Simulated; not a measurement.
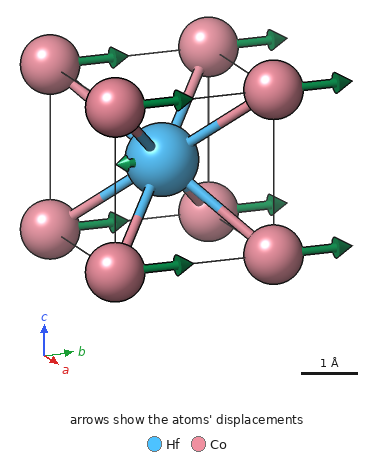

The lowest optical mode of a crystal of HfCo, space group Pm-3m (No. 221), at the zone centre. The green arrows give the relative displacements of the atoms. Style: ball-and-stick. Shown: the cell of the calculation, slightly off an axis.

Computed with an electronic-structure code, DFT LDA, scalar-relativistic, plane waves, PAW.

The input:
```yaml
crystal:
  lattice:
    - [3.0778810906, 0.0, 0.0]
    - [0.0, 3.0778810906, 0.0]
    - [0.0, 0.0, 3.0778810906]
  atoms:
    - { symbol: Hf, position: [0.5, 0.5, 0.5] }
    - { symbol: Co, position: [0.0, 0.0, 0.0] }
basis:
  ecutwfc: 420
kpoints:
  mp_grid: { grid: [14, 14, 14] }
hamiltonian:
  xc: lda
scf:
  occupations: { method: fermi_dirac, width: 0.15 }
output:
  eigenvalues: true
phonons:
  method: dfpt
  eigenvectors: true
```

Run as
```bash
dft run input.yaml --threads 1 --pin off --max-ram 3072MiB --backend cpu --events-out ev --progress --plain --runs-dir out
```

The frequencies depend somewhat on the k-mesh and the smearing.

Is the structure stable against all modes at this point?

Yes: this softest mode has a real frequency, and so have all others here. That speaks for this wave vector alone: the rest of the zone wasn't checked in this run. This is the T₁u mode (triply degenerate; one member of the set is drawn) at 21.6 meV, the only optical level, infrared-active by symmetry. The Co sublattice moves against the Hf sublattice, along b; the kinetic energy is shared as Co 75 %, Hf 25 %. The crystal is a metal, so free carriers screen the infrared response.

Limits of the set-up: an element that often carries a moment was run without spin polarisation.

A run of the LDA phonon calculation behind this took 62 s on one thread of Arm Neoverse V2, with a peak memory of 0.98 GiB. The host was shared with other jobs. The program was a development build.
